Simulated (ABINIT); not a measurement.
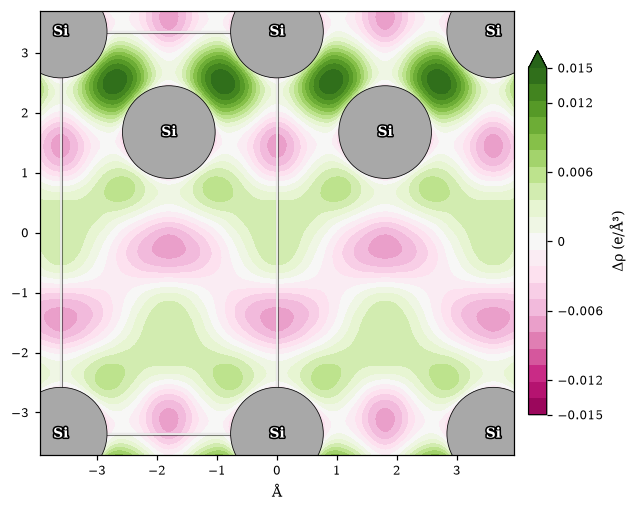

Si. Difference of the valence pseudo-densities of two functionals at the same geometry, on the (110) plane of the calculation cell: one of PBEsol and r2SCAN less the other.

Space group I4₁/amd; a structure from a database of computed crystals, not necessarily the ambient phase.

Both computed with ABINIT (plane waves, PAW), on the same k-point mesh. Grey discs cover the atomic cores.

```xyz
2
Lattice="-2.3714 2.3714 1.3293 2.3714 -2.3714 1.3293 2.3714 2.3714 -1.3293" Properties=species:S:1:pos:R:3 pbc="T T T"
Si    0.0000    0.0000    1.3293
Si    2.3714    0.0000    0.6646
```

Question: Which was subtracted from which, and what does the map show?

Answer: It is r2SCAN less PBEsol. Against PBEsol, r2SCAN gives a change of +0.015 e/Å³ at the midpoint of Si–Si.

Wall times with 2 atoms in the input: PBEsol single point, 22 s; r2SCAN single point, 80 s. They ran on one thread of Arm Neoverse V2. The times give a sense of scale, and aren't a controlled comparison. The hosts were shared with other jobs, which can slow a run.
